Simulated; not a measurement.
# Calculations on Ga₃Pt₂

**1. Relaxation**

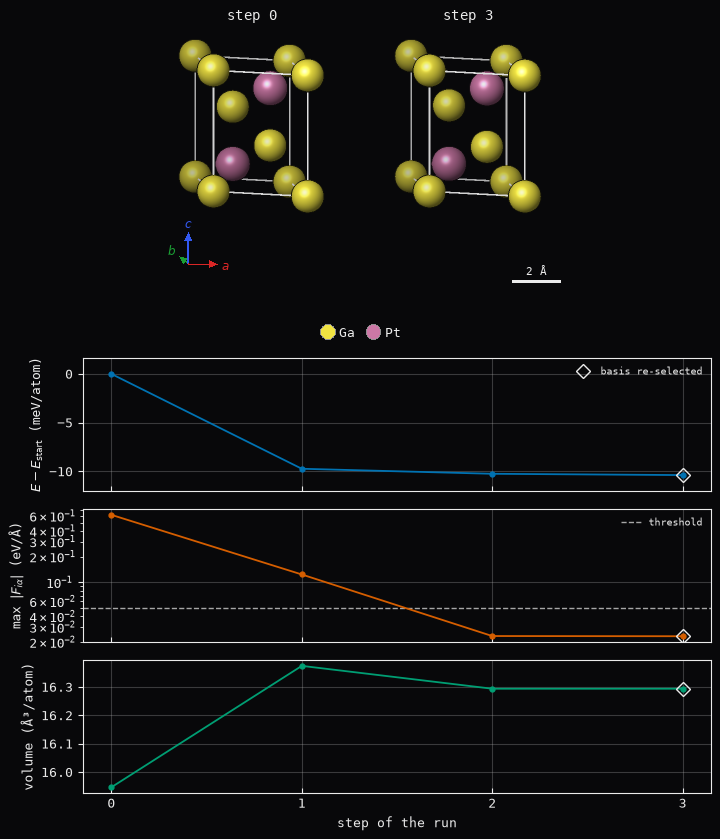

First and last geometry of a relaxation of crystalline Ga3Pt2 (set up in P-3m1) (coarse preliminary run), with the history of the run. A spheres-only model of the cell of the calculation, seen slightly off an axis.

Theory: DFT PBEsol, scalar-relativistic, plane waves, PAW. Settings: plane-wave cutoff 420 eV; k-point mesh 6 × 6 × 4; occupations gaussian; smearing width 0.1 eV; no spin polarisation; cell and atoms relaxed; force threshold 0.05 eV/Å; at most 80 steps.

Question: Did the run converge, and what did it change?

Answer: It converged. After 2 accepted moves (3 points after the start) the energy has fallen by 10.4 meV per atom. The largest force component goes from 0.62 to 0.023 eV/Å. Pressure: 3.36 GPa at the start and 0.01 GPa at the end. At 1 point the geometry stayed and the basis and grid were re-selected for the new cell (energy shift of 0.1 meV per atom at most each time). The largest moves relative to the cell, 0.057 Å, are those of Ga atoms. By element the largest moves are Ga 0.057 Å, Pt 0.004 Å. Cell: a = b 4.220 → 4.270 Å (+1.2 %), c 5.170 → 5.160 Å (−0.2 %). Volume +2.2 %. Some distances before and after: Ga–Ga 2.798 → 2.879 Å, Ga–Pt 2.725 → 2.666 Å, Ga–Pt 2.445 → 2.494 Å, Ga–Pt 2.573 → 2.601 Å. The space group stays P-3m1 (No. 164).

**2. Relaxation**

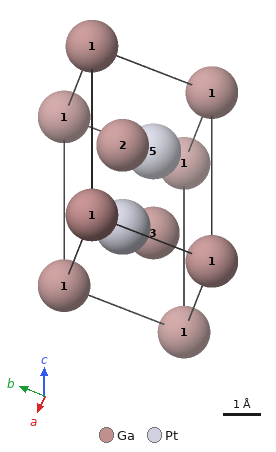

This is the input geometry for a relaxation of a crystal of Ga$_{3}$Pt$_{2}$ (set up in P-3m1). Style: spheres-only. Shown: the cell of the calculation, from a free direction.

All numbers below come from DFT PBEsol, scalar-relativistic, plane waves, PAW.

Input
```yaml
crystal:
  lattice:
    - [4.2697423286, 0.0, 0.0]
    - [-2.1348711643, 3.6977053241, 0.0]
    - [0.0, 0.0, 5.1601430803]
  atoms:
    - { symbol: Ga, position: [0.0, 0.0, 0.0] }
    - { symbol: Ga, position: [0.3333333333, 0.6666666667, 0.644102637] }
    - { symbol: Ga, position: [0.6666666667, 0.3333333333, 0.355897363] }
    - { symbol: Pt, position: [0.3333333333, 0.6666666667, 0.1607654469] }
    - { symbol: Pt, position: [0.6666666667, 0.3333333333, 0.8392345531] }
basis:
  ecutwfc: 420
kpoints:
  mp_grid: { grid: [12, 12, 8] }
hamiltonian:
  xc: pbesol
scf:
  occupations: { method: gaussian, width: 0.1 }
output:
  forces: true
  stress: true
  eigenvalues: true
  write_density: true
  write_potential: true
  elf: true
  volumetric_format: npy
relax:
  adjacent_minimum: "off"
  f_tol: 0.005
  max_steps: 80
  cell: { stress_tol: 0.05 }
```

Command:
```bash
dft run input.yaml --threads 1 --pin off --max-ram 2560MiB --backend cpu --events-out ev --progress --plain --runs-dir out
```

Q: Predict the outcome.

A: Over 5 accepted moves (6 points after the start) the energy falls by 5.4 meV per cell of the calculation. Largest force component: 0.028 eV/Å at the start, 0.00042 eV/Å at the end. Pressure: 0.04 GPa at the start and 0.00 GPa at the end. The SCF was repeated once at an unchanged geometry on a basis and grid sized afresh for the cell, which shifted the energy by 0.1 meV per cell of the calculation at most. The largest moves relative to the cell, 0.011 Å, are those of Pt4 and Pt5. Pt4 goes along +c. Largest moves by element: Pt 0.011 Å, Ga 0.006 Å. The drawn cell changes as follows: a = b 4.270 → 4.241 Å (−0.7 %), c 5.160 → 5.223 Å (+1.2 %); the volume changes by −0.1 %. Some distances before and after: Ga2–Pt4 2.666 → 2.716 Å, Ga2–Pt4 (another image) 2.494 → 2.508 Å, Ga2–Pt5 2.663 → 2.650 Å, Ga2–Ga3 2.879 → 2.868 Å. The space group stays P-3m1 (No. 164). Cost: 3 min on 1 thread of Arm Neoverse V2, with other jobs on the host, peak memory 0.61 GiB.

After the run, drawn alike:

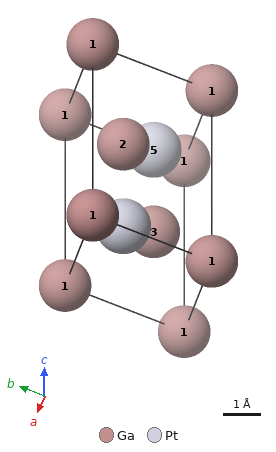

**3. A change**

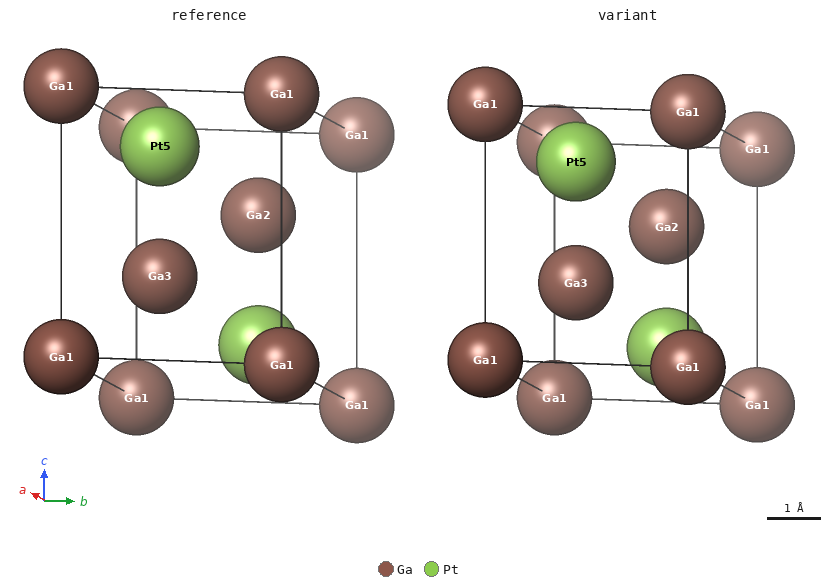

Left: a crystal of Ga3Pt2 (set up in P-3m1). Right: the same structure after one change, at the same scale. Style: spheres-only. Shown: the cell of the calculation, from a free direction.

The calculation used an electronic-structure code, DFT PBEsol, scalar-relativistic, plane waves, PAW. Set-up: plane-wave cutoff 420 eV; k-point mesh 12 × 12 × 8; occupations gaussian; smearing width 0.1 eV; no spin polarisation.

The crystal is put under a hydrostatic pressure of 60 GPa. Cell and atoms are relaxed at that pressure.

How do the computed properties respond?

It costs 486 meV per atom. The pressure goes from 0.0 to 60.0 GPa. The drawn cell changes as follows: a = b 4.241 → 3.903 Å (−8.0 %), c 5.223 → 4.933 Å (−5.6 %); the volume changes by −20.0 %. The largest moves relative to the cell, 0.019 Å, are those of Ga atoms. Largest moves by element: Ga 0.019 Å, Pt 0.013 Å. Among the bonded contacts that change: Ga–Ga 2.868 → 2.638 Å, Ga–Pt 2.650 → 2.451 Å, Ga–Pt 2.592 → 2.397 Å, Ga–Pt 2.508 → 2.336 Å. The space group stays P-3m1 (No. 164).

**4. Series**

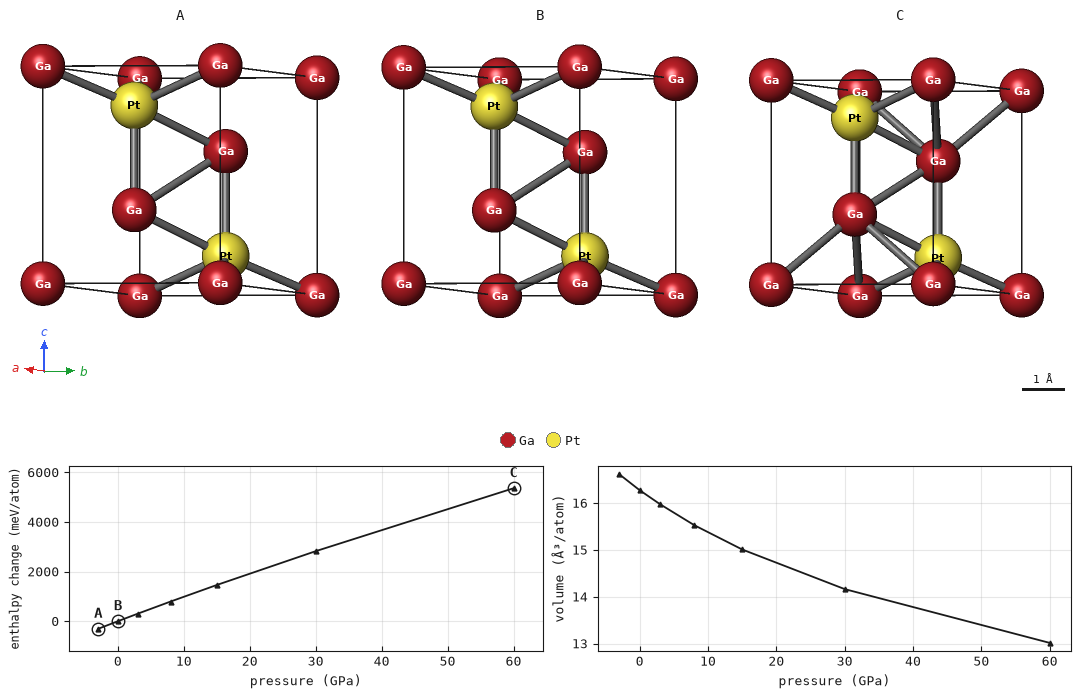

Members of a series of calculations on solid Ga3Pt2 (set up in P-3m1), marked on the first curve. The picture is a ball-and-stick view of the cell of the calculation, seen from a free direction.

Method: DFT PBEsol, scalar-relativistic, plane waves, PAW. Set-up: plane-wave cutoff 420 eV; k-point mesh 12 × 12 × 8; occupations gaussian; smearing width 0.1 eV; no spin polarisation.

### Describe the series.

The structure is relaxed at several pressures. A (pressure −3.0 GPa): enthalpy change −308 meV/atom, volume 16.62 Å³ per atom. B (pressure 0.0 GPa): enthalpy change 0.0 meV/atom, volume 16.27 Å³ per atom. C (pressure 60.0 GPa): enthalpy change 5359 meV/atom, volume 13.01 Å³ per atom. The rest compares A with C. The volume changes by −21.7 %, with a = b 4.274 → 3.903 Å (−8.7 %), c 5.250 → 4.933 Å (−6.0 %). Among the bonded contacts that change: Ga–Ga 2.891 → 2.638 Å, Ga–Ga 3.098 → 2.872 Å, Ga–Pt 2.670 → 2.451 Å.
